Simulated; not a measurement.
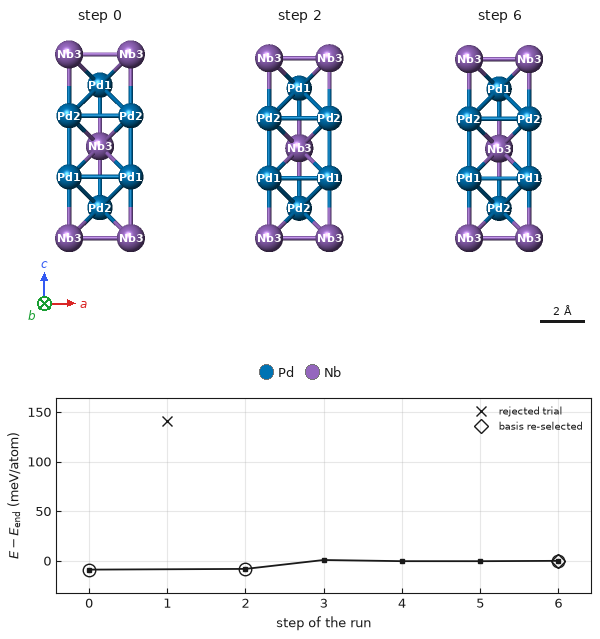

Frames of a relaxation of crystalline NbPd2 (set up in Immm), marked on the history of the run. A ball-and-stick model of the conventional cell (2 times the calculation's cell), seen along the b axis. Lengths and directions refer to the drawn axes.

The run lets cell and atoms move.

Computed with an electronic-structure code, Kohn-Sham DFT of a periodic cell, PBEsol, built-in PAW.

Input
```yaml
crystal:
  lattice:
    - [-1.417614195, 1.972290155, 4.22046575]
    - [1.417614195, -1.972290155, 4.22046575]
    - [1.417614195, 1.972290155, -4.22046575]
  atoms:
    - { symbol: Pd, position: [0.33342373, 0.33342373, 0.0] }
    - { symbol: Pd, position: [0.66657627, 0.66657627, 0.0] }
    - { symbol: Nb, position: [0.0, 0.0, 0.0] }
hamiltonian:
  xc: pbesol
  pseudopotentials: { kind: paw }
kpoints:
  mp_grid: { grid: [11, 11, 11] }
scf:
  occupations: { method: fermi_dirac, width: 0.05 }
output:
  forces: true
  stress: true
  eigenvalues: true
relax:
  f_tol: 0.01
  max_steps: 40
  cell: { stress_tol: 0.05, p_target: 10.0 }
```

Launched with:
```bash
dft run input.yaml --threads 2 --pin off --max-ram 5632MiB --backend cpu --events-out ev --progress --plain --runs-dir out
```

Question: Describe the path.

Answer: No atom moves by more than 0.005 Å relative to the cell. Cell: a 2.835 → 2.755 Å (−2.8 %), b 3.945 → 3.876 Å (−1.7 %), c 8.441 → 8.226 Å (−2.5 %). Volume −6.9 %. Some distances before and after: Nb3–Nb3 2.835 → 2.755 Å, Pd1–Pd1 2.835 → 2.755 Å, Pd1–Pd2 2.808 → 2.744 Å, Pd1–Nb3 2.807 → 2.745 Å. The space group stays Immm (No. 71). The energy rises by 8.9 meV per atom in 4 accepted moves (6 points after the start). With the target pressure of 10 GPa, the enthalpy E + pV changes by −59.4 meV per atom. Largest force component: 0.068 eV/Å at the start, under 0.0001 eV/Å at the end. The pressure goes from −6.31 to 10.03 GPa. The line search rejected the trial step at point 1 of the run, counted from 0. The SCF was repeated once at an unchanged geometry on a basis and grid sized afresh for the cell, which shifted the energy by 0.3 meV per atom at most. From step 0 to 2: volume −6.0 %, energy +0.7 meV per atom. From step 2 to 6: volume −1.0 %, energy +8.1 meV per atom.

Time and hardware: the PBEsol cell relaxation behind this (3 atoms in its input) needed 45 s of wall time on 2 threads of Intel Xeon Platinum 8259CL (Skylake/Cascade Lake), with a peak memory of 0.59 GiB. The host was shared, and the program was a development build.
